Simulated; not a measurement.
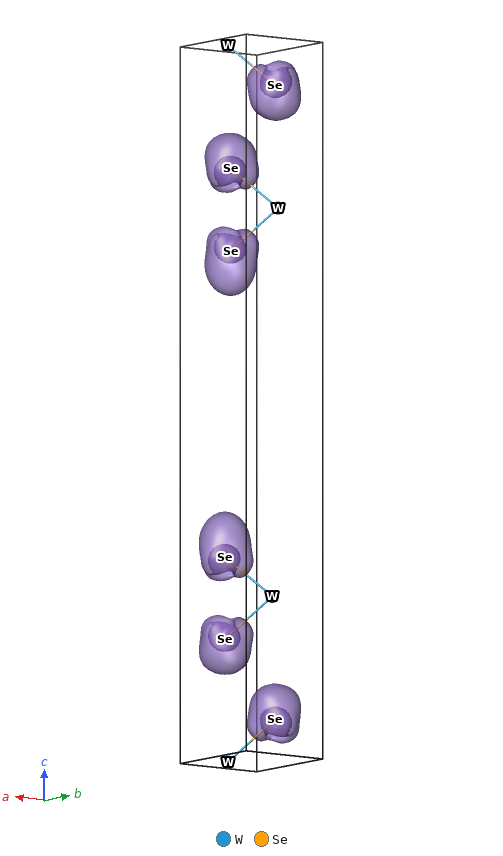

The picture shows: WSe2. Isosurface of the ELF at 0.7 (purple), seen at an oblique angle. Core shells and regions of very low density are left out. Sticks mark near contacts.

Space group P1; a cell that goes back to a database of computed crystals (as listed there, or changed since), not necessarily the ambient phase.

Computed with DFT PBEsol, scalar-relativistic, plane waves, PAW.

In a PAW calculation such maps are meaningful between the atoms, not at the nuclei.

```xyz
9
Lattice="3.2709 0.0000 0.0000 -1.6355 2.8327 0.0000 0.0000 0.0000 29.1848" Properties=species:S:1:pos:R:3 pbc="T T T"
W     1.6355    0.9442    0.0000
W    -0.2113    1.6772   22.5732
W     0.2113    2.0997    6.6115
Se    0.0019    1.8904    1.6743
Se    1.4252    0.7340   24.2479
Se    1.8476    1.1564    8.2835
Se   -0.0019    1.8865   27.5104
Se    1.4233    0.7321   20.9012
Se    1.8456    1.1544    4.9369
```

Q: Where are the electrons localised?

A: At this value the surface marks out six regions wrapped around Se (the valence shell of each), counted in one cell of 9 atoms. Any copies at cell faces, edges or corners count once.

Values along some short contacts:
W–Se (2.52 Å): the ELF is about 0.55 at the midpoint.

Q: Metal or insulator at this level of theory?

A: It is gapped, with a Kohn–Sham gap of 1.2 eV on the k-point mesh (the band edges may lie off the mesh, which would make the gap smaller).

Timing: a run of the PBEsol single point behind this (9 atoms in its input) took 2.2 min (wall time) on 2 threads of Arm Neoverse V2, with a peak memory of 1.3 GiB. The command was `dft run input.yaml --threads 2 --pin off --max-ram 5120MiB --backend cpu --events-out ev --progress --plain --runs-dir out`. The host was shared, and the program was a development build.
